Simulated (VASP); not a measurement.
# Electronic-structure run of AgBr

System: AgBr (Fm-3m, 2 atoms in the cell).
Method: Kohn-Sham DFT of a periodic cell, LDA, VASP PAW LDA potentials, recommended, no spin polarisation (VASP 6.6.1).

The structure derives from a Materials Project entry.

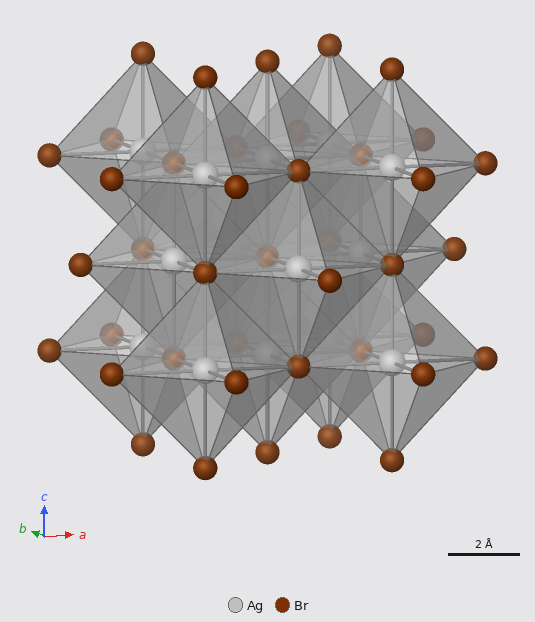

Figure 1. The input geometry (polyhedral view of the cell 4 times as large as that of the calculation, set on its symmetry axes, seen slightly off an axis; polyhedra are completed across the faces of the cell).

## Summary

```tsv
quantity	value
outcome	converged
space group (tolerance 0.01 Å)	Fm-3m (225)
electrons treated	18
free energy	−6.3799 eV
Fermi energy of the self-consistent step	4.710 eV
gap on the k-point mesh	0.39 eV
gap on the band path	0.39 eV
pressure	0.21 GPa
largest force (length of the vector)	under 0.001 eV/Å
hardware	1 thread of Intel Xeon (Granite Rapids), 64 GiB of memory available, shared host
wall time	5.2 s
peak memory	0.12 GiB
```

## INCAR
```
SYSTEM = AgBr
ALGO     = Normal         ! electronic algorithm
EDIFF    = 1E-7           ! SCF threshold, eV
ENCUT    = 300            ! plane-wave cutoff, eV
ISIF     = 2              ! what is computed and relaxed
ISMEAR   = 0              ! smearing method
LASPH    = .True.         ! aspherical terms in the spheres
LCHARG   = .False.        ! write CHGCAR
LMAXMIX  = 4              ! l up to which the mixer works
LREAL    = .False.        ! projectors in reciprocal space
LWAVE    = .False.        ! write WAVECAR
NELM     = 100            ! most SCF steps
PREC     = Accurate       ! precision mode
SIGMA    = 0.02           ! smearing width, eV
```

## KPOINTS
```
k-points
0
Gamma
  4 4 4
  0 0 0
```

## KPOINTS_OPT
```
path GXWKGLUWLK,UX
10
line-mode
reciprocal
 0.0000000000  0.0000000000  0.0000000000  G
 0.5000000000  0.0000000000  0.5000000000  X

 0.5000000000  0.0000000000  0.5000000000  X
 0.5000000000  0.2500000000  0.7500000000  W

 0.5000000000  0.2500000000  0.7500000000  W
 0.3750000000  0.3750000000  0.7500000000  K

 0.3750000000  0.3750000000  0.7500000000  K
 0.0000000000  0.0000000000  0.0000000000  G

 0.0000000000  0.0000000000  0.0000000000  G
 0.5000000000  0.5000000000  0.5000000000  L

 0.5000000000  0.5000000000  0.5000000000  L
 0.6250000000  0.2500000000  0.6250000000  U

 0.6250000000  0.2500000000  0.6250000000  U
 0.5000000000  0.2500000000  0.7500000000  W

 0.5000000000  0.2500000000  0.7500000000  W
 0.5000000000  0.5000000000  0.5000000000  L

 0.5000000000  0.5000000000  0.5000000000  L
 0.3750000000  0.3750000000  0.7500000000  K

 0.6250000000  0.2500000000  0.6250000000  U
 0.5000000000  0.0000000000  0.5000000000  X
```

## POSCAR
```
AgBr                                    
1.0
   -0.0000000000      2.7945315189      2.7945315189
    2.7945315189      0.0000000000      2.7945315189
    2.7945315189      2.7945315189     -0.0000000000
  Ag              Br            
     1     1
Direct
     0.0000000000000000    0.0000000000000000    0.0000000000000000
     0.5000000000000000    0.5000000000000000    0.5000000000000000
```

Launch command:
```bash
cat potpaw_LDA.64/Ag/POTCAR potpaw_LDA.64/Br/POTCAR > POTCAR
mpirun -np 1 vasp_std > vasp.out
```

## OSZICAR
```
N       E                     dE             d eps       ncg     rms          rms(c)
DAV:   1     0.573882202564E+02    0.57388E+02   -0.64528E+03   248   0.783E+02
DAV:   2    -0.479427577638E+01   -0.62182E+02   -0.56273E+02   258   0.186E+02
DAV:   3    -0.648968883518E+01   -0.16954E+01   -0.16932E+01   228   0.325E+01
DAV:   4    -0.649769897859E+01   -0.80101E-02   -0.80099E-02   238   0.249E+00
DAV:   5    -0.649776807804E+01   -0.69099E-04   -0.69099E-04   228   0.231E-01    0.787E+00
DAV:   6    -0.638869031637E+01    0.10908E+00   -0.26841E-01   213   0.759E+00    0.524E+00
DAV:   7    -0.638133160645E+01    0.73587E-02   -0.48454E-02   208   0.175E+00    0.176E+00
DAV:   8    -0.638004302102E+01    0.12886E-02   -0.29776E-03   223   0.635E-01    0.236E-01
DAV:   9    -0.637992161501E+01    0.12141E-03   -0.47737E-04   213   0.235E-01    0.401E-02
DAV:  10    -0.637992153097E+01    0.84042E-07   -0.11187E-05   223   0.471E-02    0.133E-02
[... 97 further cycles ...]
DAV:   7    -0.259279313972E+01   -0.18556E-06      247
DAV:   8    -0.259279314444E+01   -0.47282E-08      189
       N       E                     dE             ncg
DAV:   1     0.232532003779E+04   -0.17353E+04      112
DAV:   2     0.206001965717E+04   -0.26530E+03      124
DAV:   3     0.205349009837E+04   -0.65296E+01      139
DAV:   4     0.205344622985E+04   -0.43869E-01      109
DAV:   5     0.205344574269E+04   -0.48715E-03      144
DAV:   6     0.205344573446E+04   -0.82376E-05      129
DAV:   7     0.205344573429E+04   -0.16451E-06      139
DAV:   8     0.205344573429E+04   -0.31878E-08      107
```

## Parts of OUTCAR
```
SYSTEM = AgBr
   EDIFF = 1E-7
   ENCUT = 300
   ISIF = 2
   ISMEAR = 0
   LASPH = .True.
   LREAL = .False.
   NELM = 100
   PREC = Accurate

 ion  position               nearest neighbor table
   1  0.000  0.000  0.000-   2 2.79   2 2.79   2 2.79   2 2.79   2 2.79   2 2.79
   2  0.500  0.500  0.500-   1 2.79   1 2.79   1 2.79   1 2.79   1 2.79   1 2.79

  LATTYP: Found a face centered cubic cell.
 ALAT       =     5.5890630378

  Lattice vectors:

 A1 = (   0.0000000000,   2.7945315189,   2.7945315189)
 A2 = (   2.7945315189,   0.0000000000,   2.7945315189)
 A3 = (   2.7945315189,   2.7945315189,   0.0000000000)

Analysis of symmetry for initial positions (statically):
=====================================================================
 Subroutine PRICEL returns:
 Original cell was already a primitive cell.

 Routine SETGRP: Setting up the symmetry group for a
 face centered cubic supercell.

 Subroutine GETGRP returns: Found 48 space group operations
 (whereof 48 operations were pure point group operations)
 out of a pool of 48 trial point group operations.

The static configuration has the point symmetry O_h .

Analysis of symmetry for dynamics (positions and initial velocities):
=====================================================================
 Subroutine PRICEL returns:
 Original cell was already a primitive cell.

 Routine SETGRP: Setting up the symmetry group for a
 face centered cubic supercell.

 Subroutine GETGRP returns: Found 48 space group operations
 (whereof 48 operations were pure point group operations)
 out of a pool of 48 trial point group operations.

The dynamic configuration has the point symmetry O_h .

 Subroutine INISYM returns: Found 48 space group operations
 (whereof 48 operations are pure point group operations),
 and found     1 'primitive' translations

----------------------------------------------------------------------------------------

                                     Primitive cell

  volume of cell :      43.6473

  direct lattice vectors                    reciprocal lattice vectors
     0.000000000  2.794531519  2.794531519    -0.178920866  0.178920866  0.178920866
     2.794531519  0.000000000  2.794531519     0.178920866 -0.178920866  0.178920866
     2.794531519  2.794531519  0.000000000     0.178920866  0.178920866 -0.178920866

  length of vectors
     3.952064375  3.952064375  3.952064375     0.309900031  0.309900031  0.309900031

  position of ions in fractional coordinates (direct lattice)
     0.000000000  0.000000000  0.000000000
     0.500000000  0.500000000  0.500000000

  ion indices of the primitive-cell ions
   primitive index   ion index
                 1           1
                 2           2

----------------------------------------------------------------------------------------

 KPOINTS: k-points

Automatic generation of k-mesh.
 Grid dimensions read from file:
 generate k-points for:    4    4    4

 Generating k-lattice:

  Cartesian coordinates                     Fractional coordinates (reciprocal lattice)
    -0.044730217  0.044730217  0.044730217     0.250000000  0.000000000  0.000000000
     0.044730217 -0.044730217  0.044730217     0.000000000  0.250000000  0.000000000
     0.044730217  0.044730217 -0.044730217     0.000000000  0.000000000  0.250000000

  Length of vectors
     0.077475008  0.077475008  0.077475008

  Shift w.r.t. Gamma in fractional coordinates (k-lattice)
     0.000000000  0.000000000  0.000000000

 Subroutine IBZKPT returns following result:
 ===========================================

 Found      8 irreducible k-points:

 Following reciprocal coordinates:
            Coordinates               Weight
  0.000000  0.000000  0.000000      1.000000
  0.250000  0.000000  0.000000      8.000000
  0.500000  0.000000  0.000000      4.000000
  0.250000  0.250000  0.000000      6.000000
  0.500000  0.250000  0.000000     24.000000
 -0.250000  0.250000  0.000000     12.000000
  0.500000  0.500000  0.000000      3.000000
 -0.250000  0.500000  0.250000      6.000000
   k-points           NKPTS =      8   k-points in BZ     NKDIM =      8   number of bands    NBANDS=     13
   number of dos      NEDOS =    301   number of ions     NIONS =      2
   total plane-waves  NPLWV =  13824
   dimension x,y,z NGX =    24 NGY =   24 NGZ =   24
   dimension x,y,z NGXF=    48 NGYF=   48 NGZF=   48
   ions per type =               1   1
   NGX,Y,Z   is equivalent  to a cutoff of  10.10, 10.10, 10.10 a.u.
   NGXF,Y,Z  is equivalent  to a cutoff of  20.19, 20.19, 20.19 a.u.
 SYSTEM =  AgBr
   PREC   = accura    normal or accurate (medium, high low for compatibility)
   ISTART =      0    job   : 0-new  1-cont  2-samecut
   ICHARG =      2    charge: 1-file 2-atom 10-const
   ISPIN  =      1    spin polarized calculation?
   LNONCOLLINEAR =      F non collinear calculations
   LSORBIT =      F    spin-orbit coupling
   LASPH  =      T    aspherical Exc in radial PAW
   ENCUT  =  300.0 eV  22.05 Ry    4.70 a.u.   5.58  5.58  5.58*2*pi/ulx,y,z
   NELM   =    100;   NELMIN=  2; NELMDL= -5     # of ELM steps
   EDIFF  = 0.1E-06   stopping-criterion for ELM
   LREAL  =      F    real-space projection
   EDIFFG = 0.1E-05   stopping-criterion for IOM
   NSW    =      0    number of steps for IOM
   IBRION =     -1    ionic relax: 0-MD 1-quasi-New 2-CG
   NFREE  =      0    steps in history (QN), initial steepest desc. (CG)
   ISIF   =      2    stress and relaxation
   ISYM   =      2    0-nonsym 1-usesym 2-fastsym
   POTIM  = 0.5000    time-step for ionic-motion
   TEBEG  =    0.0;   TEEND  =   0.0 temperature during run
   PSTRESS=    0.0 pullay stress
   NELECT =      18.0000    total number of electrons
   NUPDOWN=      -1.0000    fix difference up-down
   EMIN   =  10.00;   EMAX   =-10.00  energy-range for DOS
   EFERMI =   0.00;   METHOD = LEGACY
   ISMEAR =     0;   SIGMA  =   0.02  broadening in eV -4-tet -1-fermi 0-gaus
   EFERMI_NEDOS =   21; number of points for ismear=-14 and -15
   IALGO  =     38    algorithm
   IMIX   =      4    mixing-type and parameters
     AMIX     =   0.40;   BMIX     =  1.00
     AMIX_MAG =   1.60;   BMIX_MAG =  1.00
  volume/ion in A,a.u.               =      21.82       147.27
  Fermi-wavevector in a.u.,A,eV,Ry     =   1.218559  2.302743 20.203110  1.484887
  Thomas-Fermi vector in A             =   2.353842
   LORBIT       =      0    0 simple, 1 ext, 2 COOP (PROOUT), +10 PAW based schemes
   GGA     = CA    functional components
   LHFCALC =     F    Hartree Fock is set to
   AEXX    =    0.0000 exact exchange contribution
   IVDW    =     0    specifies the selected vdW correction
   LEPSILON=     F    determine dielectric tensor
   LRPA    =     F    only Hartree local field effects (RPA)
 non-spin polarized calculation
 Gauss-broadening in eV      SIGMA  =   0.02
  energy-cutoff  :      300.00
  volume of cell :       43.65
 maximum number of plane-waves:       531
 NGX is ok and might be reduce to    24
   NGX = 11   NGY = 11   NGZ = 11

 number of electron      17.9999991 magnetization

 Free energy of the ion-electron system (eV)
  ---------------------------------------------------
  ext. energy  EPLUGINS =         0.00000000
  ---------------------------------------------------
  free energy    TOTEN  =        -6.37992267 eV

  energy without entropy =       -6.37992267  energy(sigma->0) =       -6.37992267

 E-fermi :   4.7099     XC(G=0): -10.6671     alpha+bet :-10.2078

 val. band max:        4.5689302082   @ k =   0.5000   0.0000   0.0000
 cond. band min:       4.9632862373   @ k =   0.0000   0.0000   0.0000
 fundamental gap:      0.3943560291
 Fermi energy:         4.7098884266

 k-point     1 :       0.0000    0.0000    0.0000
  band No.  band energies     occupation
      1     -11.0774      2.00000
      2       1.3113      2.00000
      3       1.3113      2.00000
      4       1.3113      2.00000
      5       1.3161      2.00000
      6       1.3161      2.00000
      7       2.3394      2.00000
      8       2.3394      2.00000
      9       2.3394      2.00000
     10       4.9633      0.00000
     11      14.3721      0.00000
     12      14.3721      0.00000
     13      14.3721      0.00000

 k-point     2 :       0.2500    0.0000    0.0000
  band No.  band energies     occupation
      1     -10.8034      2.00000
      2      -0.2239      2.00000
      3       0.3032      2.00000
      4       0.3032      2.00000
      5       1.4985      2.00000
      6       1.4985      2.00000
      7       1.8859      2.00000
      8       3.6625      2.00000
      9       3.6625      2.00000
     10       7.3179      0.00000
     11      11.5262      0.00000
     12      12.5808      0.00000
     13      12.5808      0.00000

 k-point     3 :       0.5000    0.0000    0.0000
  band No.  band energies     occupation
      1     -10.4945      2.00000
      2      -1.5024      2.00000
      3      -0.2139      2.00000
      4      -0.2139      2.00000
      5       1.6977      2.00000
      6       1.6977      2.00000
      7       2.0883      2.00000
      8       4.5689      2.00000
      9       4.5689      2.00000
     10       7.8162      0.00000
     11      10.9629      0.00000
     12      10.9629      0.00000
     13      11.4605      0.00000

 k-point     4 :       0.2500    0.2500    0.0000
  band No.  band energies     occupation
      1     -10.7472      2.00000
      2      -0.5552      2.00000
      3       1.0365      2.00000
      4       1.0365      2.00000
      5       1.1324      2.00000
      6       1.4147      2.00000
      7       2.4240      2.00000
      8       2.4240      2.00000
      9       2.6424      2.00000
     10       7.8146      0.00000
     11      11.0310      0.00000
     12      12.0967      0.00000
     13      13.9230      0.00000

 k-point     5 :       0.5000    0.2500    0.0000
  band No.  band energies     occupation
      1     -10.4826      2.00000
      2      -0.8014      2.00000
      3      -0.0709      2.00000
      4       0.1900      2.00000
      5       1.4825      2.00000
      6       1.7476      2.00000
      7       2.0041      2.00000
      8       3.0744      2.00000
      9       3.2709      2.00000
     10       7.7140      0.00000
     11      10.5946      0.00000
     12      12.4069      0.00000
     13      13.0692      0.00000

 k-point     6 :      -0.2500    0.2500    0.0000
  band No.  band energies     occupation
      1     -10.5436      2.00000
      2      -0.9502      2.00000
      3      -0.1295      2.00000
      4       0.2326      2.00000
      5       1.5924      2.00000
      6       1.6864      2.00000
      7       2.2320      2.00000
      8       2.4026      2.00000
      9       4.4433      2.00000
     10       9.3073      0.00000
     11       9.7342      0.00000
     12      11.7006      0.00000
     13      11.8584      0.00000

 k-point     7 :       0.5000    0.5000    0.0000
  band No.  band energies     occupation
      1     -10.4679      2.00000
      2      -0.4018      2.00000
      3       0.9572      2.00000
      4       1.2772      2.00000
      5       1.2772      2.00000
      6       1.5152      2.00000
      7       1.8269      2.00000
      8       1.8269      2.00000
      9       1.9911      2.00000
     10       5.7309      0.00000
     11      11.3416      0.00000
     12      13.7417      0.00000
     13      15.7508      0.00000

 k-point     8 :      -0.2500    0.5000    0.2500
  band No.  band energies     occupation
      1     -10.4226      2.00000
      2      -0.2575      2.00000
      3      -0.0306      2.00000
      4      -0.0306      2.00000
      5       1.8273      2.00000
      6       1.8706      2.00000
      7       1.9231      2.00000
      8       1.9231      2.00000
      9       2.7041      2.00000
     10       8.2999      0.00000
     11      11.4866      0.00000
     12      12.0719      0.00000
     13      12.0719      0.00000

------------------------ aborting loop because EDIFF is reached ----------------------------------------

  FORCE on cell =-STRESS in cart. coord.  units (eV):
  Direction    XX          YY          ZZ          XY          YZ          ZX
  --------------------------------------------------------------------------------------
  -------------------------------------------------------------------------------------
  Total        0.0585092      0.0585092      0.0585092      0.0000000      0.0000000     -0.0000000
  in kB        2.1477190      2.1477190      2.1477190      0.0000000      0.0000000     -0.0000000
  external PRESSURE =       2.1477190 kB  Pullay stress =       0.0000000 kB

 VOLUME and BASIS-vectors are now :
 -----------------------------------------------------------------------------
  energy-cutoff  :      300.00
  volume of cell :       43.65
      direct lattice vectors                 reciprocal lattice vectors
     0.000000000  2.794531519  2.794531519    -0.178920866  0.178920866  0.178920866
     2.794531519  0.000000000  2.794531519     0.178920866 -0.178920866  0.178920866
     2.794531519  2.794531519  0.000000000     0.178920866  0.178920866 -0.178920866

 POSITION                                       TOTAL-FORCE (eV/Angst)
 -----------------------------------------------------------------------------------
      0.00000      0.00000      0.00000        -0.000000      0.000000     -0.000000
      2.79453      2.79453      2.79453         0.000000     -0.000000      0.000000
 -----------------------------------------------------------------------------------
    total drift:                                0.000000     -0.000000     -0.000000

  FREE ENERGIE OF THE ION-ELECTRON SYSTEM (eV)
  ---------------------------------------------------
  free  energy   TOTEN  =        -6.3799226731 eV

  energy  without entropy=       -6.3799226731  energy(sigma->0) =       -6.37992267
```

## CONTCAR
```
AgBr
   1.00000000000000
     0.0000000000000000    2.7945315189000000    2.7945315189000000
     2.7945315189000000    0.0000000000000000    2.7945315189000000
     2.7945315189000000    2.7945315189000000    0.0000000000000000
  Ag              Br
     1     1
Direct
     0.0000000000000000    0.0000000000000000    0.0000000000000000
     0.5000000000000000    0.5000000000000000    0.5000000000000000

  0.00000000E+00  0.00000000E+00  0.00000000E+00
  0.00000000E+00  0.00000000E+00  0.00000000E+00
```
